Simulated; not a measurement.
# Mg3ZnO4: what the fields show

The calculation's input:

```
crystal:
  lattice:
    - [4.2755113937, 0.0, 0.0]
    - [0.0, 4.2755113937, 0.0]
    - [0.0, 0.0, 4.2755113937]
  atoms:
    - { symbol: Mg, position: [0.0, 0.5, 0.5] }
    - { symbol: Mg, position: [0.5, 0.0, 0.5] }
    - { symbol: Mg, position: [0.5, 0.5, 0.0] }
    - { symbol: Zn, position: [0.0, 0.0, 0.0] }
    - { symbol: O, position: [0.5, 0.0, 0.0] }
    - { symbol: O, position: [0.5, 0.5, 0.5] }
    - { symbol: O, position: [0.0, 0.0, 0.5] }
    - { symbol: O, position: [0.0, 0.5, 0.0] }
kpoints:
  mp_grid: { grid: [6, 6, 6] }
hamiltonian:
  xc: pbesol
scf:
  occupations: { method: fermi_dirac, width: 0.02 }
relax:
  f_tol: 0.005
  cell: {}
output:
  write_density: true
  write_potential: true
  elf: true
  volumetric_format: npy
```

Run with:

```sh
dft run input.yaml --threads 4 --pin off --max-ram 6451MiB --backend cpu --events-out ev --progress --plain --runs-dir out
```

Below, planes, directions and counts refer to the conventional cell (a = 4.23 Å, b = 4.23 Å, c = 4.23 Å, α = 90.00°, β = 90.00°, γ = 90.00°).

The fields are those of the relaxed geometry.

Space group Pm-3m; a structure from a database of computed crystals, not necessarily the ambient phase; started from the database structure prototype, which need not be the ambient phase.

These are results of DFT, PBEsol, plane waves, PAW, not measurements.

The density is the valence pseudo-density of a PAW calculation; it isn't the true density close to the nuclei.

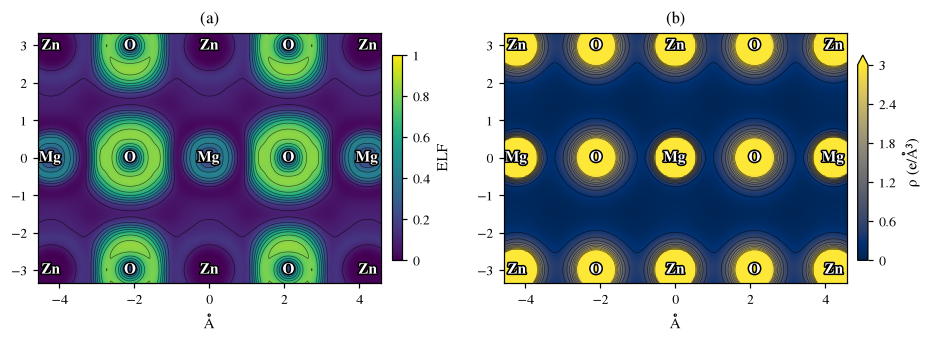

Figure 1. (a) ELF; (b) valence electron density on the (101) plane of the conventional cell.

Describe what can be read from this map.

Atoms in the plane: Mg, Zn and O.
Mg–O (2.11 Å): ρ is about 0.34 e/Å³ halfway; the ELF peaks at about 0.85 in the valence shell of O, 0.7 Å from its nucleus, and is about 0.35 at the midpoint (a largely ionic contact).
Zn–O (2.11 Å): ρ is about 0.45 e/Å³ halfway; the ELF peaks at about 0.80 in the valence shell of O, 0.6 Å from its nucleus, and is about 0.20 at the midpoint; no localised pair shows between them.
Between the atoms the lowest density in this plane is 0.07 e/Å³.

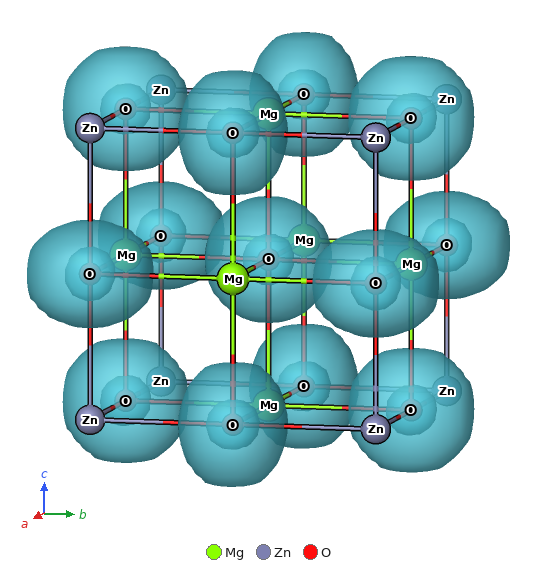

Figure 2. Isosurface of the electron localisation function at 0.7 (cyan), seen slightly off an axis. Core shells and regions of very low density are left out. Sticks mark near contacts.

What do the ELF domains correspond to?

At this value the surface marks out four regions wrapped around O (the valence shell of each), counted in one cell of 8 atoms. Any copies at cell faces, edges or corners count once.

Does the calculation make it a metal, or give it a gap?

It is gapped, with a Kohn–Sham gap of 2.2 eV on the k-point mesh, an upper bound to the gap of this method.

Cost: the PBEsol relaxation behind this (8 atoms in its input) took 28 s of wall time on 4 threads of Intel Xeon at 2.5 GHz (Skylake/Cascade Lake), with a peak memory of 0.46 GiB. The host was shared with other jobs. The program was a development build.
